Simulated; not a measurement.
System: SrMg₂Bi₂.

Input file:

```
crystal:
  lattice:
    - [4.82971329, 0.0, 0.0]
    - [-2.414856645, 4.1826544022, 0.0]
    - [0.0, 0.0, 7.98288813]
  atoms:
    - { symbol: Bi, position: [0.332247, 0.663995, 0.262827] }
    - { symbol: Bi, position: [0.677751, 0.344509, 0.748433] }
    - { symbol: Sr, position: [-0.00295, -0.003573, -0.003403] }
    - { symbol: Mg, position: [0.334644, 0.651947, 0.626348] }
    - { symbol: Mg, position: [0.66747, 0.331351, 0.37383] }
hamiltonian:
  xc: pbe
  pseudopotentials: { kind: paw }
kpoints:
  mp_grid: { grid: [7, 7, 4] }
scf:
  occupations: { method: fermi_dirac, width: 0.05 }
output:
  forces: true
  stress: true
  eigenvalues: true
  write_density: true
  write_potential: true
  elf: true
  volumetric_format: npy
```

Command:

```sh
dft run input.yaml --threads 2 --pin off --max-ram 5120MiB --backend cpu --events-out ev --progress --plain --runs-dir out
```

Below, planes, directions and counts refer to the conventional cell (a = 4.83 Å, b = 4.83 Å, c = 7.98 Å, α = 90.00°, β = 90.00°, γ = 120.00°).

Space group P1; a structure from a database of computed crystals, not necessarily the ambient phase; changed on purpose from its base cell (atoms moved at random by about 0.05 A); not relaxed (largest force 0.4 eV/Å).

All numbers below come from an electronic-structure code, Kohn-Sham DFT of a periodic cell, PBE, built-in PAW.

**What can the converged valence pseudo-density and electron localisation function tell about the bonding?**

Mg–Bi (2.89 Å): the density is about 0.26 e/Å³ at the midpoint; the ELF peaks at about 0.70 in the valence shell of Bi, 1.5 Å from its nucleus, and is about 0.65 at the midpoint.
Mg–Bi (2.99 Å): the density is about 0.22 e/Å³ at the midpoint, with its minimum of 0.15 e/Å³ about 1.1 Å from Mg; the ELF peaks at about 0.65 in the valence shell of Bi, 1.6 Å from its nucleus, and is about 0.65 at the midpoint.
Sr–Bi (3.42 Å): ρ at the midpoint is about 0.13 e/Å³, with its minimum of 0.11 e/Å³ about 1.5 Å from Sr; the ELF peaks at about 0.55 in the valence shell of Bi, 1.4 Å from its nucleus, and drops to about 0.10 between the two atoms; no shared electron pair shows on this line.

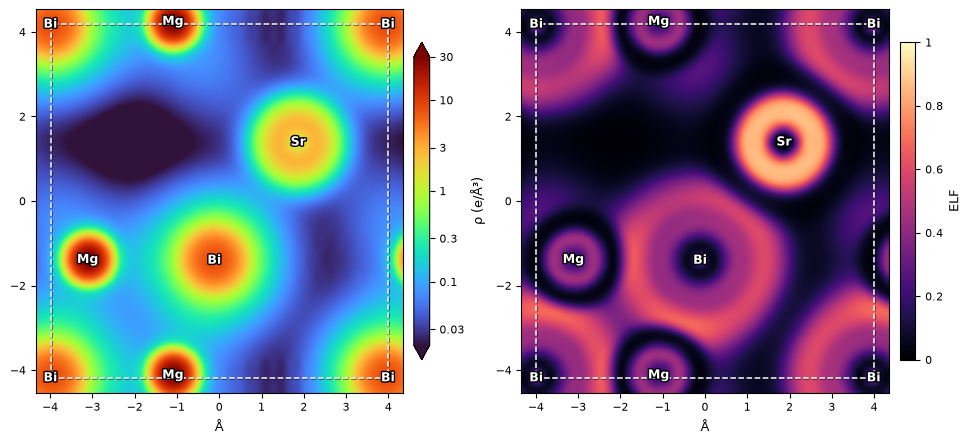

Computed valence pseudo-density and electron localisation function on the (110) plane of the conventional cell, in this order. 

Core electrons are frozen (PAW), and the valence fields are smoothed inside the atomic spheres.

Cost: the PBE single point behind this (5 atoms in its input) took 32 s of wall time on 2 threads of Arm Neoverse V1, with a peak memory of 0.66 GiB. The host was shared with other jobs. The program was a development build.
